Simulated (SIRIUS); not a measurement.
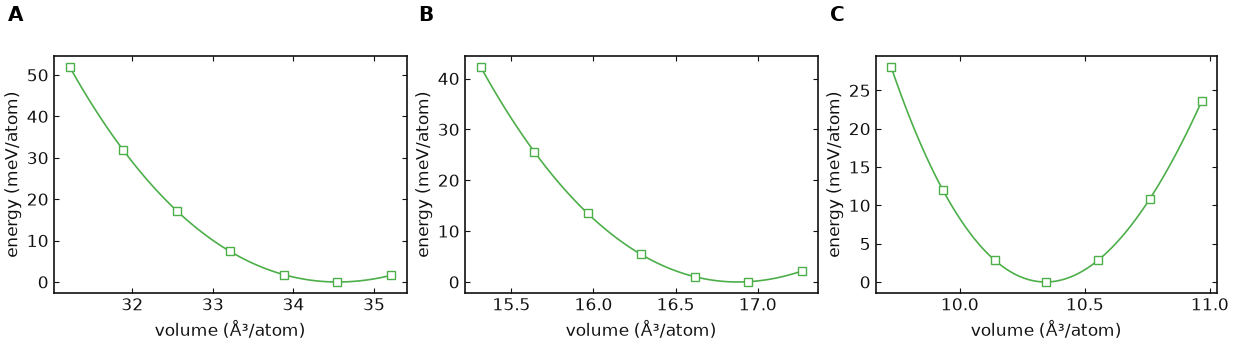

Each panel shows the energy against volume for one of these solids: BeSe, F-43m (No. 216); HgTe, F-43m (No. 216); SiC, F-43m (No. 216).

How it was computed, with SIRIUS 7.10.0: plane-wave DFT, no spin polarisation; energies at scaled volumes of the given cell, shape and fractions fixed, counted from the fit's minimum, third-order Birch-Murnaghan fit. Level: PBEsol.

Question: Which panel belongs to which solid?

Answer: A is HgTe (energy from 0.00 meV/atom to 51.93 meV/atom, V0 34.55 Å³/atom, B0 42.2 GPa); B is BeSe (energy from 0.06 meV/atom to 42.28 meV/atom, V0 16.88 Å³/atom, B0 79.7 GPa); C is SiC (energy from 0.00 meV/atom to 28.03 meV/atom, V0 10.34 Å³/atom, B0 221 GPa).

For HgTe, limits of the calculation: spin-orbit coupling left out, heavy elements.

Timing: 3 timed runs behind this (PBEsol equation of state; inputs of 2 atoms) took 2.4 to 11 min of wall time each, on one thread of Arm Neoverse V1 or Arm Neoverse V2. The hosts were shared, so the times are rough.
